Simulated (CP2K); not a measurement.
System: CaS, space group Fm-3m (No. 225).

Structure:
```
CELL_PARAMETERS angstrom
4.02061 0.00000 0.00000
2.01030 3.48195 0.00000
2.01030 1.16065 3.28281
ATOMIC_POSITIONS crystal
Ca 0.00000 0.00000 0.00000
S 0.50000 0.50000 0.50000
```

How it was computed, with CP2K 2026.2: DFT in Gaussian orbitals with a plane-wave density, no spin polarisation; energies at scaled volumes of the given cell, shape and fractions fixed, counted from the fit's minimum, third-order Birch-Murnaghan fit. Level: LDA.

- k mesh: 8×8×8
- occupations: Fermi–Dirac
- smearing width: 0.05 eV
- potentials: GTH PADE with UZH TZVP basis
- density cutoff: 6123 eV
- program settings: ngrids 5, basis sets Ca TZVP-MOLOPT-PBE-GTH-q10, basis sets S TZVP-MOLOPT-PBE-GTH-q6, cutoff ry 450 Ry, rel cutoff ry 60 Ry

What does the calculation give for the energy against volume? The volume takes the values 21.60, 22.06, 22.52, 22.98, 23.44, 23.90, 24.36 Å³/atom.

A third-order Birch–Murnaghan fit gives V0 = 21.68 Å³/atom, B0 = 66.4 GPa and B′ = 4.2. The energy rises from 0.06 meV/atom at volume 21.60 Å³/atom to 56.03 meV/atom at 24.36 Å³/atom.

| volume (Å³/atom) | energy (meV/atom) |
| --- | --- |
| 21.60 | 0.06 |
| 22.06 | 1.33 |
| 22.52 | 6.30 |
| 22.98 | 14.58 |
| 23.44 | 25.82 |
| 23.90 | 39.74 |
| 24.36 | 56.03 |

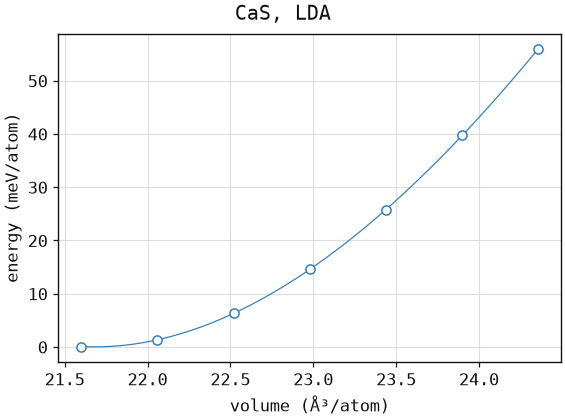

Keep in mind: the fit and the printed pressures don't fully agree, or the minimum lies near the end of the range.

The LDA equation of state behind this (2 atoms in its input) needed 1.8 min of wall time on one thread of Arm Neoverse V1. The host was shared, so the time is rough.
